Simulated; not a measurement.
## Se: a changed input and its effect

System: Se (P1, 3 atoms in the cell).
Method of run 1: DFT PBE, scalar-relativistic, plane waves, PAW, no spin polarisation.

The structure derives from an entry of the Crystallography Open Database. Text and figures count atoms from 1; the logs count them from 0 in places.

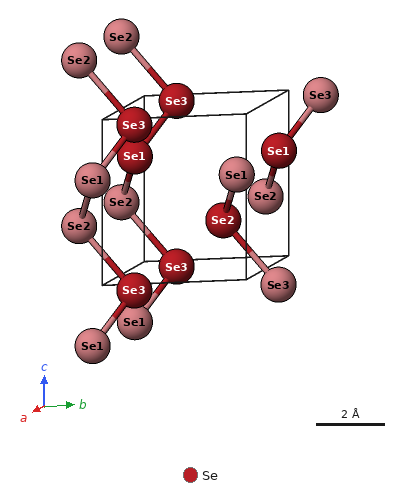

Fig. 1: The structure as given in the input (ball-and-stick view of the cell of the calculation, set on other vectors, seen slightly off an axis; neighbours outside the cell are drawn fainter; atoms are numbered from 1 in the order of the input).

**Input file, run 1**
```yaml
crystal:
  lattice:
    - [4.3661999489, 0.0, 0.0]
    - [-2.1830999745, 3.7812400738, 0.0]
    - [0.0, 0.0, 4.9536]
  atoms:
    - { symbol: Se, position: [0.2254, 0.0, 0.3333333333] }
    - { symbol: Se, position: [0.0, 0.2254, 0.6666666667] }
    - { symbol: Se, position: [0.8043042567, 0.7646667508, 0.0327378068] }
basis:
  ecutwfc: 420
kpoints:
  mp_grid: { grid: [9, 9, 6] }
hamiltonian:
  xc: pbe
scf:
  occupations: { method: gaussian, width: 0.02 }
output:
  forces: true
  stress: true
  eigenvalues: true
  populations: true
```

Hardware: 1 thread of an Arm (aarch64) CPU, shared host.

**Output, shortened to warnings, some set-up lines, iterations and results (run 1)**
```
Basis set: ecut = 420 eV, 1583 PW (Γ), exchange–correlation on 60×60×72 points (8 copies of the dense FFT grid, shifted against one another)
Symmetry: 1 space group operations
k-points: 244 of 486 (time reversal used)
Initial density: superposition of atomic densities (neutral atoms: chi_scale 0, normalization atom), corrected by the library's trained network
[...]
SCF iter   1: F=—  HF=-16406.927659 eV  |F-HF|=—  |Δ(HF+E_count)|=         —  Δρ=1.44e-3  dr2=1.42e-3  ethr=1.77e-3  ⟨swp⟩=6.3  Hψ=31149  notcnv=0
SCF iter   2: F=—  HF=-16406.927891 eV  |F-HF|=—  |Δ(HF+E_count)|=   2.32e-4  Δρ=8.53e-4  dr2=4.40e-4  ethr=2.96e-6  ⟨swp⟩=2.0  Hψ=15860  notcnv=0  defer=244
SCF iter   3: F=—  HF=-16406.928208 eV  |F-HF|=—  |Δ(HF+E_count)|=   3.16e-4  Δρ=2.74e-4  dr2=6.16e-5  ethr=9.16e-7  ⟨swp⟩=2.0  Hψ=11753  notcnv=0  defer=244
SCF iter   4: F=—  HF=-16406.928248 eV  |F-HF|=—  |Δ(HF+E_count)|=   4.00e-5  Δρ=7.87e-5  dr2=4.48e-6  ethr=1.28e-7  ⟨swp⟩=2.3  Hψ=11978  notcnv=0  defer=244
SCF iter   5: F=—  HF=-16406.928250 eV  |F-HF|=—  |Δ(HF+E_count)|=   2.30e-6  Δρ=2.62e-5  dr2=6.15e-7  ethr=9.32e-9  ⟨swp⟩=2.0  Hψ=10551  notcnv=0  defer=244
SCF iter   6: F=—  HF=-16406.928251 eV  |F-HF|=—  |Δ(HF+E_count)|=   6.37e-7  Δρ=9.88e-6  dr2=1.47e-7  ethr=2.08e-10  ⟨swp⟩=8.1  Hψ=35143  notcnv=0
SCF iter   7: F=-16406.928251 eV  HF=-16406.928251 eV  |F-HF|=7.20e-9  |Δ(HF+E_count)|=   3.34e-8  Δρ=3.93e-6  dr2=1.70e-8  ethr=2.08e-10  ⟨swp⟩=4.5  Hψ=26825  notcnv=0
SCF 1 converged in 7 iterations: F = -16406.928251 eV  dr2 = 1.70e-8
SCF converged after 7 iterations
Free energy (F): -16406.928251 eV
Harris-Foulkes:  -16406.928251 eV  (|F-HF|=7.20e-9)
Internal energy: -16406.928251 eV  (E = F + TS)
E sigma→0 (E₀):  -16406.928251 eV
Fermi energy:    7.339063 eV
--- Per-component energies (eV) ---
  E_band       = -1227.246762
  E_kinetic    = 353.790925
  E_local      = -7803.592972  (includes V_loc(G=0)·N_el)
  E_nonlocal   = -1783.523693
  E_hartree    = 3822.884054
  E_xc         = -311.719063
  E_vxc        = -293.161180  (∫ρ·V_xc dr)
  E_paw        = -5735.557096  (= ΣΔE_a)
  E_vpaw       = 653.471721  (= ΣTr[D̂ρ^β])
  E_aug_tail   = -0.001768  (compensation charges beyond the density's cutoff)
  E_ewald      = -4949.208639
  E_smearing   = -0.000000  (= −TS)
  E_closure    = -0.000000  (closes the sum)
  Σ components = -16406.928251   (vs F -16406.928251, Δ=0.00e0)
--- Forces (eV/Å), atoms counted from 1 ---
  atom   1  Se     1.68447976     0.72156108     1.54457695
  atom   2  Se    -0.08232463     0.09884213     0.65255515
  atom   3  Se    -1.60215766    -0.82040408    -2.19712607
  max |Σ_I F_I| component: 6.04e-6 eV/Å
--- Stress (GPa, compression-positive) ---
        6.034224       2.387526       4.006670
        2.387526       2.517938       4.734437
        4.006670       4.734436       7.179957
  P = ⅓ Tr σ = 5.2440 GPa (52.440 kbar)
--- Löwdin populations: 3 sites ---
  site symbol       q [e]
     0     Se     15.8574
     1     Se     16.0432
     2     Se     15.9371
  spilling = 0.003381 (of n_electrons = 48.000000)
```

The input of run 2 differs as follows (lines with − go, lines with + come):
```diff
-    - [4.3661999489, 0.0, 0.0]
-    - [-2.1830999745, 3.7812400738, 0.0]
-    - [0.0, 0.0, 4.9536]
+    - [4.5704071205, 0.0, 0.0]
+    - [-2.2852035603, 3.9580886721, 0.0]
+    - [0.0, 0.0, 5.036671872]
-    - { symbol: Se, position: [0.2254, 0.0, 0.3333333333] }
-    - { symbol: Se, position: [0.0, 0.2254, 0.6666666667] }
-    - { symbol: Se, position: [0.8043042567, 0.7646667508, 0.0327378068] }
+    - { symbol: Se, position: [0.2483032113, 0.0, 0.3333333333] }
+    - { symbol: Se, position: [0.0, 0.2483032113, 0.6666666667] }
+    - { symbol: Se, position: [0.7516967887, 0.7516967887, 0.0] }
-  xc: pbe
+  xc: lda
```

What does this change do to the results?

The total energies belong to different methods, so their difference says nothing on which is more stable or more accurate. The gap on the mesh goes from 0.43 to 0.48 eV. The pressure goes from 5.24 to −9.13 GPa. The largest force goes from 2.840 to 1.475 eV/Å. The volume per atom goes from 27.26 to 30.37 Å³. The functional changes from PBE to LDA. The number of SCF iterations is the same. The irreducible k-points go from 244 to 62. The plane waves at Γ go from 1583 to 1847.

**Output, shortened to warnings, some set-up lines, iterations and results (run 2)**
```
Basis set: ecut = 420 eV, 1847 PW (Γ)
Symmetry: 6 space group operations
k-points: 62 of 486 (time reversal used)
Initial density: superposition of atomic densities (neutral atoms: chi_scale 0, normalization atom), corrected by the library's trained network
[...]
SCF iter   1: F=—  HF=-16149.044942 eV  |F-HF|=—  |Δ(HF+E_count)|=         —  Δρ=4.29e-3  dr2=7.93e-3  ethr=1.77e-3  ⟨swp⟩=6.2  Hψ=7386  notcnv=0
SCF iter   2: F=—  HF=-16149.043814 eV  |F-HF|=—  |Δ(HF+E_count)|=   1.13e-3  Δρ=2.32e-3  dr2=2.41e-3  ethr=1.65e-5  ⟨swp⟩=2.0  Hψ=2684  notcnv=0  defer=58
SCF iter   3: F=—  HF=-16149.043604 eV  |F-HF|=—  |Δ(HF+E_count)|=   2.10e-4  Δρ=2.73e-4  dr2=8.10e-5  ethr=5.01e-6  ⟨swp⟩=2.7  Hψ=3181  notcnv=0  defer=58
SCF iter   4: F=—  HF=-16149.043626 eV  |F-HF|=—  |Δ(HF+E_count)|=   2.16e-5  Δρ=1.05e-4  dr2=1.36e-5  ethr=1.69e-7  ⟨swp⟩=2.0  Hψ=3224  notcnv=0  defer=58
SCF iter   5: F=—  HF=-16149.043601 eV  |F-HF|=—  |Δ(HF+E_count)|=   2.46e-5  Δρ=3.84e-5  dr2=2.27e-6  ethr=2.84e-8  ⟨swp⟩=2.0  Hψ=3224  notcnv=0  defer=58
SCF iter   6: F=—  HF=-16149.043602 eV  |F-HF|=—  |Δ(HF+E_count)|=   1.06e-6  Δρ=1.34e-5  dr2=1.94e-7  ethr=4.74e-9  ⟨swp⟩=2.0  Hψ=2001  notcnv=0  defer=58
SCF iter   7: F=-16149.043602 eV  HF=-16149.043602 eV  |F-HF|=6.73e-11  |Δ(HF+E_count)|=   8.87e-8  Δρ=2.50e-6  dr2=4.85e-9  ethr=2.08e-10  ⟨swp⟩=7.1  Hψ=7085  notcnv=0
SCF 1 converged in 7 iterations: F = -16149.043602 eV  dr2 = 4.85e-9
SCF converged after 7 iterations
Free energy (F): -16149.043602 eV
Harris-Foulkes:  -16149.043602 eV  (|F-HF|=6.73e-11)
Internal energy: -16149.043602 eV  (E = F + TS)
E sigma→0 (E₀):  -16149.043602 eV
Fermi energy:    5.419165 eV
--- Per-component energies (eV) ---
  E_band       = -1302.249693
  E_kinetic    = 345.736846
  E_local      = -7886.066740  (includes V_loc(G=0)·N_el)
  E_nonlocal   = -1762.998694
  E_hartree    = 3827.337643
  E_xc         = -305.008925
  E_vxc        = -287.920504  (∫ρ·V_xc dr)
  E_paw        = -5483.764385  (= ΣΔE_a)
  E_vpaw       = 634.323722  (= ΣTr[D̂ρ^β])
  E_aug_tail   = -0.001842  (compensation charges beyond the density's cutoff)
  E_ewald      = -4890.929593
  E_core_change = 6.652087  (= ΣΔE_core)
  E_smearing   = -0.000000  (= −TS)
  E_closure    = 0.000000  (closes the sum)
  Σ components = -16149.043602   (vs F -16149.043602, Δ=0.00e0)
--- Forces (eV/Å), atoms counted from 1 ---
  atom   1  Se    -1.47495840    -0.00000000    -0.00000000
  atom   2  Se     0.73747920    -1.27735144     0.00000000
  atom   3  Se     0.73747920     1.27735144    -0.00000000
  max |Σ_I F_I| component: 9.25e-18 eV/Å
--- Stress (GPa, compression-positive) ---
       -9.358484      -0.000000      -0.000000
       -0.000000      -9.358484       0.000000
       -0.000000       0.000000      -8.658044
  P = ⅓ Tr σ = -9.1250 GPa (-91.250 kbar)
--- Löwdin populations: 3 sites ---
  site symbol       q [e]
     0     Se     15.9677
     1     Se     15.9677
     2     Se     15.9677
  spilling = 0.002018 (of n_electrons = 48.000000)
```

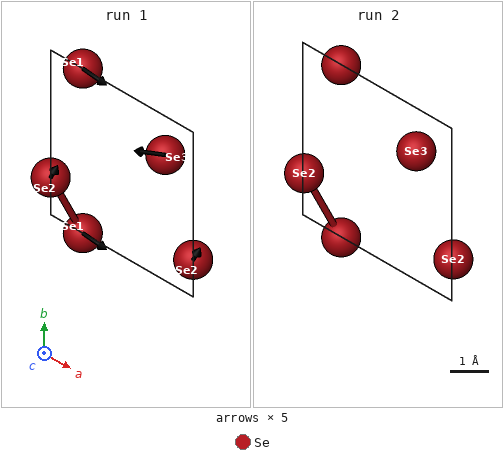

Fig. 2: The two input geometries at one scale (ball-and-stick view of the cell of the calculation, along the c axis). The black arrows on the first give the shifts of the atoms relative to the cell, with their mean removed, magnified 5 times. Se3 moves most relative to the cell: 0.20 Å. (The mean shift of all atoms is removed.) The drawn cell changes as follows: a = b 4.366 → 4.570 Å (+4.7 %), c 4.954 → 5.037 Å (+1.7 %); the volume changes by +11.4 %. Among the contacts that change: Se1–Se3 2.183 → 2.585 Å, Se1–Se2 2.373 → 2.585 Å, Se2–Se3 2.519 → 2.585 Å.

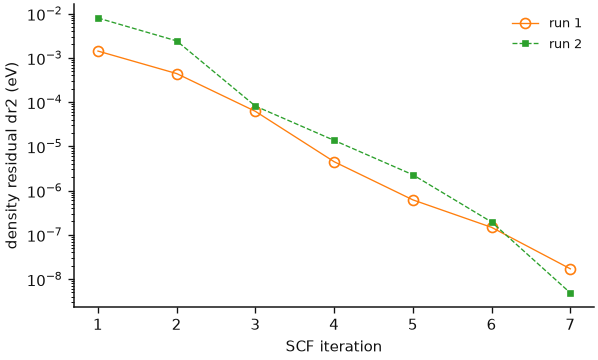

Fig. 3: Convergence of the two runs: density residual dr2 against the SCF iteration. Run 1 takes 7 iterations in all, and run 2 takes 7.

**The two runs side by side**

| quantity | run 1 | run 2 |
| --- | --- | --- |
| outcome | converged | converged |
| free energy per atom (eV) | −5468.9761 | −5383.0145 |
| gap on the mesh (eV) | 0.43 | 0.48 |
| pressure (GPa) | 5.24 | −9.13 |
| volume per atom (Å³) | 27.26 | 30.37 |
| largest force (eV/Å) | 2.840 | 1.475 |
| SCF iterations | 7 | 7 |
| irreducible k-points | 244 | 62 |
| plane waves at Γ | 1583 | 1847 |
| wall time (shared host) | 72 s | 19 s |

For run 2: The cell is under a tension of 9.1 GPa at this level, so it is not at its volume of zero pressure.
